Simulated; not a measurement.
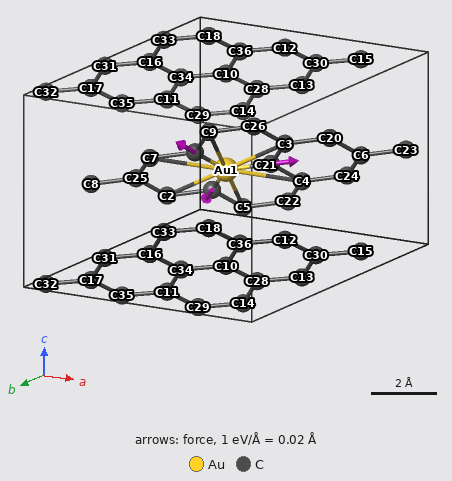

Starting geometry of a defect cell of composition AuC35 (cell charge −1) with the computed forces as purple arrows. The picture is a ball-and-stick view of the cell of the calculation (origin shifted), seen from a free direction.

The calculation used DFT, PBE, plane-wave PAW, default files, scalar-relativistic.

Input file:
```yaml
crystal:
  lattice:
    - [7.41, 0.0, 0.0]
    - [-3.705, 6.4172482419, 0.0]
    - [0.0, 0.0, 6.79]
  atoms:
    - { symbol: Au, position: [0.0, 0.0, 0.0] }
    - { symbol: C, position: [0.0, 0.3333333333, 0.0] }
    - { symbol: C, position: [0.0, 0.6666666667, 0.0] }
    - { symbol: C, position: [0.3333333333, 0.0, 0.0] }
    - { symbol: C, position: [0.3333333333, 0.3333333333, 0.0] }
    - { symbol: C, position: [0.3333333333, 0.6666666667, 0.0] }
    - { symbol: C, position: [0.6666666667, 0.0, 0.0] }
    - { symbol: C, position: [0.6666666667, 0.3333333333, 0.0] }
    - { symbol: C, position: [0.6666666667, 0.6666666667, 0.0] }
    - { symbol: C, position: [0.0, 0.0, 0.5] }
    - { symbol: C, position: [0.0, 0.3333333333, 0.5] }
    - { symbol: C, position: [0.0, 0.6666666667, 0.5] }
    - { symbol: C, position: [0.3333333333, 0.0, 0.5] }
    - { symbol: C, position: [0.3333333333, 0.3333333333, 0.5] }
    - { symbol: C, position: [0.3333333333, 0.6666666667, 0.5] }
    - { symbol: C, position: [0.6666666667, 0.0, 0.5] }
    - { symbol: C, position: [0.6666666667, 0.3333333333, 0.5] }
    - { symbol: C, position: [0.6666666667, 0.6666666667, 0.5] }
    - { symbol: C, position: [0.1111111111, 0.2222222222, 0.005] }
    - { symbol: C, position: [0.1111111111, 0.5555555556, 0.005] }
    - { symbol: C, position: [0.1111111111, 0.8888888889, 0.005] }
    - { symbol: C, position: [0.4444444444, 0.2222222222, 0.005] }
    - { symbol: C, position: [0.4444444444, 0.5555555556, 0.005] }
    - { symbol: C, position: [0.4444444444, 0.8888888889, 0.005] }
    - { symbol: C, position: [0.7777777778, 0.2222222222, 0.005] }
    - { symbol: C, position: [0.7777777778, 0.5555555556, 0.005] }
    - { symbol: C, position: [0.7777777778, 0.8888888889, 0.005] }
    - { symbol: C, position: [0.2222222222, 0.1111111111, 0.505] }
    - { symbol: C, position: [0.2222222222, 0.4444444444, 0.505] }
    - { symbol: C, position: [0.2222222222, 0.7777777778, 0.505] }
    - { symbol: C, position: [0.5555555556, 0.1111111111, 0.505] }
    - { symbol: C, position: [0.5555555556, 0.4444444444, 0.505] }
    - { symbol: C, position: [0.5555555556, 0.7777777778, 0.505] }
    - { symbol: C, position: [0.8888888889, 0.1111111111, 0.505] }
    - { symbol: C, position: [0.8888888889, 0.4444444444, 0.505] }
    - { symbol: C, position: [0.8888888889, 0.7777777778, 0.505] }
total_charge: -1
kpoints:
  mp_grid: { grid: [3, 3, 3] }
scf:
  occupations: { method: fermi_dirac, width: 0.01 }
hamiltonian:
  xc: pbe
  pseudopotentials: { kind: paw }
output:
  forces: true
  stress: true
  populations: true
  efg: { quadrupole_moments_barn: { Au: 0.547 }, contact_densities: true }
relax:
  f_tol: 0.03
  max_steps: 40
```

Command:
```bash
dft run input.yaml --threads 1 --pin off --max-ram 3072MiB --backend cpu --events-out ev --progress --plain --runs-dir out
```

Is this structure relaxed? If not, where do the atoms go?

Answer. It isn't relaxed: the largest force vector, on C atoms, is 44.80 eV/Å. The final displacements have little in common with the starting forces (cosine between the two patterns 0.17). Over 10 accepted moves (12 points after the start) the energy falls by 25.361 eV per cell of the calculation. Largest force component: 45 eV/Å at the start, 0.03 eV/Å at the end. The line search rejected the trial step at point 9 of the run, counted from 0. 1 step only repeated the SCF at the same geometry. The largest move is that of Au1, 1.32 Å along −c. By element the largest moves are Au 1.32 Å, C 0.24 Å. The lattice vectors keep their values. Near-neighbour distances that change, for instance: Au1–C10 3.395 → 2.184 Å, Au1–C28 3.651 → 2.569 Å, Au1–C19 1.426 → 2.067 Å, Au1–C2 2.470 → 2.895 Å. New bonds form: Au1–C10 (3.40 → 2.18 Å), Au1–C28 (3.65 → 2.57 Å), Au1–C34 (3.65 → 2.57 Å), Au1–C36 (3.65 → 2.57 Å). Among the angles between lasting bonds that change: C19–Au1–C21 119.9° → 80.4°, Au1–C21–C3 119.9° → 112.3°, C3–C21–C4 119.9° → 127.1°.

Limits of the set-up: the periodic images lie only 6.8 Å apart, so the values are limited by the cell's size; the cell is charged, on a uniform background, and energies carry no finite-size correction.

The run behind this (36 atoms in its input) needed 6.5 min (wall time) on one thread of Arm Neoverse V1. The host was shared with other jobs. The program was a development build.
